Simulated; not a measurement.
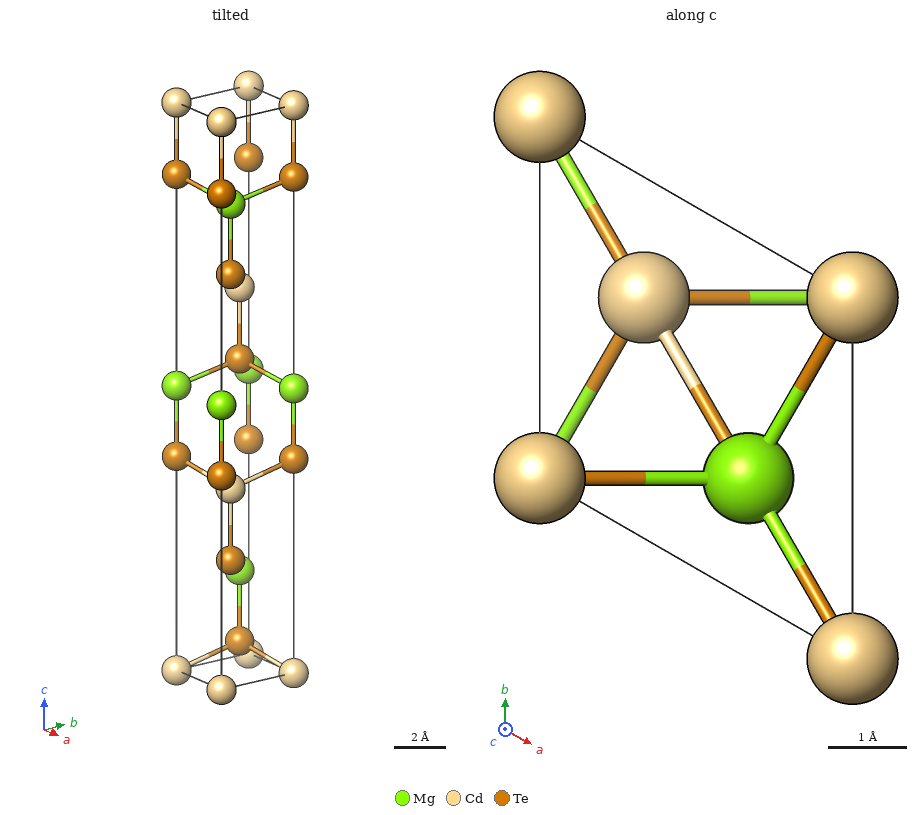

View slightly off an axis and along the c axis, drawn as a ball-and-stick model. The frame is the conventional unit cell; atoms at its boundary are shown with their periodic copies.

Connected in the drawing: Cd–Te up to 3.61 Å, Mg–Te up to 3.56 Å (cut-off distances).

Which compound is drawn?

MgCdTe2. The cell holds 3 Mg, 3 Cd, 6 Te, counting shared atoms by their share.

What kind of lattice is this?

Rhombohedral (trigonal R) lattice; the crystal system is trigonal.

What are the neighbours of Mg?

Four Te in a tetrahedral arrangement at about 2.8 Å.

What extended units do the bonds make?

The bonds build a three-dimensional framework.

The structure comes from a structure listed in the Materials Project. Earlier steps of the study, as a rule a relaxation of our own, may have changed the cell and positions, so they can lie some per cent off the listed ones. An electronic-structure calculation with the program was run on it.

A run of the calculation behind this (4 atoms in its input, 3 SCF iterations) took 20 s of wall time on one thread of Intel Xeon Platinum 8375C (Ice Lake), with a peak memory of 0.48 GiB. The host was shared with other jobs. The program was a development build.
